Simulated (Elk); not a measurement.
# Run report: ErS, single-point calculation (part 2 of 2)

Continued. System: ErS (Fm-3m, 2 atoms in the cell). Method: DFT, PBE, all-electron APW+lo, Dirac cores, scalar-relativistic bands, spin-polarised (Elk 11.2.3 (patched build)); R·Gmax 8.5, 11×11×11 k-mesh, collinear spins. The structure derives from a Materials Project entry. It belongs to a series of runs on one base structure; here: settings varied at random.

Geometry of the input (Å; fractional positions):
```
0.0000  2.7186  2.7186
2.7186  0.0000  2.7186
2.7186  2.7186  0.0000
Er 0.0000  0.0000  0.0000
S  0.5000  0.5000  0.5000
```

## INFO.OUT, continued
```
┌──────────────────────────────┐
│ Self-consistent loop started │
└──────────────────────────────┘

┌─────────────────┐
│ Loop number : 1 │
└─────────────────┘

Energies :
 Fermi                       :     0.35073256002549
 sum of occupied eigenvalues :     -8248.0746320790
 electron kinetic            :      14754.921909717
 core electron kinetic       :      14490.990920060
 Coulomb                     :     -27947.350240261
 Coulomb potential           :     -22868.720422345
 nuclear-nuclear             :     -1204.1647823480
 electron-nuclear            :     -30638.194997574
 Hartree                     :      3895.0095396612
 Madelung                    :     -16512.990029088
 xc potential                :     -133.65742693280
 xc effective B-field        :    -0.66540080149650
 external B-field            :      0.0000000000000
 exchange                    :     -293.69781244126
 correlation                 :     -4.5601129930351
 electron entropic           :    -0.69451438555124E-04
 total energy                :     -13490.686325430
 (external B-field energy excluded from total)

Charges :
 core                        :    56.00000000
 valence                     :    28.00000000
 interstitial                :    5.674529059
 muffin-tins (core leakage)
  species : 1 (Er)
   atom 1                    :    63.14725330     (  0.7264719116E-05)
  species : 2 (S)
   atom 1                    :    15.17821764     (  0.1569594601E-03)
 total in muffin-tins        :    78.32547094
 total calculated charge     :    83.99887001
 total charge                :    84.00000000
 error                       :   0.1129988389E-02

Moments :
 interstitial                :   0.2416770861
 muffin-tins
  species : 1 (Er)
   atom 1                    :    6.930088720
  species : 2 (S)
   atom 1                    :   0.6115416175E-01
 total in muffin-tins        :    6.991242882
 total moment                :    7.232919968

┌─────────────────┐
│ Loop number : 2 │
└─────────────────┘

Energies :
 Fermi                       :     0.34479948748530
 sum of occupied eigenvalues :     -8250.3354097020
 electron kinetic            :      14760.283586088
 core electron kinetic       :      14488.492102876
 Coulomb                     :     -27957.278926270
 Coulomb potential           :     -22857.959282308
 nuclear-nuclear             :     -1204.1647823480
 electron-nuclear            :     -30668.797711097
 Hartree                     :      3915.6835671745
 Madelung                    :     -16528.299285116
 xc potential                :     -152.06527191083
 xc effective B-field        :    -0.62156221078065
 external B-field            :      0.0000000000000
 exchange                    :     -294.21962927882
 correlation                 :     -4.5665051815559
 electron entropic           :    -0.90854685576377E-04
 total energy                :     -13495.781565497
 (external B-field energy excluded from total)

Charges :
 core                        :    56.00000000
 valence                     :    28.00000000
 interstitial                :    5.524271923
 muffin-tins (core leakage)
  species : 1 (Er)
   atom 1                    :    63.37921684     (  0.6983964909E-05)
  species : 2 (S)
   atom 1                    :    15.09651124     (  0.1572494626E-03)
 total in muffin-tins        :    78.47572808
 total calculated charge     :    83.99887602
 total charge                :    84.00000000
 error                       :   0.1123978231E-02

Moments :
 interstitial                :   0.2120492119
 muffin-tins
  species : 1 (Er)
   atom 1                    :    6.684205719
  species : 2 (S)
   atom 1                    :   0.5532412017E-01
 total in muffin-tins        :    6.739529839
 total moment                :    6.951579051

RMS change in Kohn-Sham potential (target) :    3.375614133     (  0.1000000000E-04)
Absolute change in total energy (target)   :    5.095240068     (  0.1000000000E-03)

[... loops left out ...]

┌──────────────────┐
│ Loop number : 21 │
└──────────────────┘

Energies :
 Fermi                       :     0.34530664111921
 sum of occupied eigenvalues :     -8245.3101328651
 electron kinetic            :      14861.034451863
 core electron kinetic       :      14490.911078190
 Coulomb                     :     -28055.031304026
 Coulomb potential           :     -22707.735742538
 nuclear-nuclear             :     -1204.1647823480
 electron-nuclear            :     -31014.213992610
 Hartree                     :      4163.3474709321
 Madelung                    :     -16701.163432757
 xc potential                :     -398.50399184343
 xc effective B-field        :    -0.10485031344327
 external B-field            :      0.0000000000000
 exchange                    :     -300.47687213523
 correlation                 :     -4.6425426335638
 electron entropic           :    -0.30548372440105E-03
 total energy                :     -13499.116572416
 (external B-field energy excluded from total)

Charges :
 core                        :    56.00000000
 valence                     :    28.00000000
 interstitial                :    3.552806819
 muffin-tins (core leakage)
  species : 1 (Er)
   atom 1                    :    66.16430870     (  0.6213430503E-05)
  species : 2 (S)
   atom 1                    :    14.28288448     (  0.1583228351E-03)
 total in muffin-tins        :    80.44719318
 total calculated charge     :    83.99915271
 total charge                :    84.00000000
 error                       :   0.8472943891E-03

Moments :
 interstitial                :  -0.6727759416E-01
 muffin-tins
  species : 1 (Er)
   atom 1                    :    2.297189887
  species : 2 (S)
   atom 1                    :  -0.4188532342E-02
 total in muffin-tins        :    2.293001354
 total moment                :    2.225723760

RMS change in Kohn-Sham potential (target) :   0.2150632345E-06 (  0.1000000000E-04)
Absolute change in total energy (target)   :   0.1950540354E-04 (  0.1000000000E-03)

Convergence targets achieved

┌──────────────────┐
│ Loop number : 22 │
└──────────────────┘

Energies :
 Fermi                       :     0.34530645638714
 sum of occupied eigenvalues :     -8245.3101441744
 electron kinetic            :      14861.034450539
 core electron kinetic       :      14490.911074048
 Coulomb                     :     -28055.031309441
 Coulomb potential           :     -22707.735735201
 nuclear-nuclear             :     -1204.1647823480
 electron-nuclear            :     -31014.214011147
 Hartree                     :      4163.3474840539
 Madelung                    :     -16701.163441840
 xc potential                :     -398.50400921276
 xc effective B-field        :    -0.10485029177602
 external B-field            :      0.0000000000000
 exchange                    :     -300.47687247357
 correlation                 :     -4.6425426403675
 electron entropic           :    -0.30548336872460E-03
 total energy                :     -13499.116579499
 (external B-field energy excluded from total)

Charges :
 core                        :    56.00000000
 valence                     :    28.00000000
 interstitial                :    3.552806592
 muffin-tins (core leakage)
  species : 1 (Er)
   atom 1                    :    66.16430887     (  0.6213431796E-05)
  species : 2 (S)
   atom 1                    :    14.28288453     (  0.1583228552E-03)
 total in muffin-tins        :    80.44719341
 total calculated charge     :    83.99915271
 total charge                :    84.00000000
 error                       :   0.8472945137E-03

Moments :
 interstitial                :  -0.6727686828E-01
 muffin-tins
  species : 1 (Er)
   atom 1                    :    2.297189699
  species : 2 (S)
   atom 1                    :  -0.4189065365E-02
 total in muffin-tins        :    2.293000634
 total moment                :    2.225723766

┌──────────────────────────────┐
│ Self-consistent loop stopped │
└──────────────────────────────┘

Warning : core states of species 2 leak from the muffin-tin :   0.1583228552E-03

Wrote STATE.OUT
```

## File EVALCORE.OUT
```
Species :    1 (Er), atom :    1
 n =  1, l =  0, k =  1 :   -2105.675226
 n =  2, l =  0, k =  1 :   -353.2091093
 n =  2, l =  1, k =  1 :   -336.3716945
 n =  2, l =  1, k =  2 :   -302.6750500
 n =  3, l =  0, k =  1 :   -78.83992918
 n =  3, l =  1, k =  1 :   -71.45921198
 n =  3, l =  1, k =  2 :   -64.38181354
 n =  3, l =  2, k =  2 :   -51.77294368
 n =  3, l =  2, k =  3 :   -50.22648820
 n =  4, l =  0, k =  1 :   -15.23136363
 n =  4, l =  1, k =  1 :   -12.28199584
 n =  4, l =  1, k =  2 :   -10.68713479
 n =  4, l =  2, k =  2 :   -5.835753382
 n =  4, l =  2, k =  3 :   -5.545488116

Species :    2 (S), atom :    1
 n =  1, l =  0, k =  1 :   -87.86243252
 n =  2, l =  0, k =  1 :   -7.241879208
 n =  2, l =  1, k =  1 :   -5.243122154
 n =  2, l =  1, k =  2 :   -5.196775770
```

## File EFG.OUT
```
(electric field gradient tensor is in Cartesian coordinates)


Species :    1 (Er), atom :    1

 EFG tensor :
 -0.5277786861E-16  0.2585099078E-15 -0.2283623750E-15
  0.2585099078E-15 -0.6124936933E-16  0.6966369808E-16
 -0.2283623750E-15  0.6966369808E-16  0.1140272379E-15
 trace :   0.4930380658E-31
 eigenvalues :
 -0.4041718288E-15  0.9680900803E-16  0.3073628207E-15


Species :    2 (S), atom :    1

 EFG tensor :
 -0.1377326749E-15 -0.3870953397E-17  0.1135663916E-15
 -0.3870953397E-17 -0.8421058542E-16  0.8639015517E-16
  0.1135663916E-15  0.8639015517E-16  0.2219432603E-15
 trace :  -0.1232595164E-30
 eigenvalues :
 -0.1801397902E-15 -0.9350045143E-16  0.2736402416E-15
```

## File LSJ.OUT
```
Expectation values are computed only over the muffin-tin

Species : 1 (Er)
 atom : 1
  L :   0.5013596289E-16 -0.2582995516E-16  0.1333209530E-14
  S :    0.000000000       0.000000000       1.148569538
  J :   0.5013596289E-16 -0.2582995516E-16   1.148569538

Species : 2 (S)
 atom : 1
  L :   0.1041020381E-17 -0.6112292468E-18 -0.5563397101E-16
  S :    0.000000000       0.000000000     -0.2093735969E-02
  J :   0.1041020381E-17 -0.6112292468E-18 -0.2093735969E-02
```

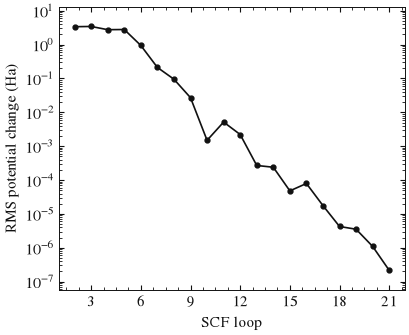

**Figure 1.** Convergence of the self-consistent field: RMS potential change against the SCF loop. The residual comes down, with one marked jump up, by a factor of about 3, at step 11.

Cost: the Elk run behind this (2 atoms in its input) took 2.6 min of wall time on one thread of Intel Xeon 6975P-C (Granite Rapids). Command: `OMP_NUM_THREADS=1 elk`. The host was shared with other jobs, which can slow a run.
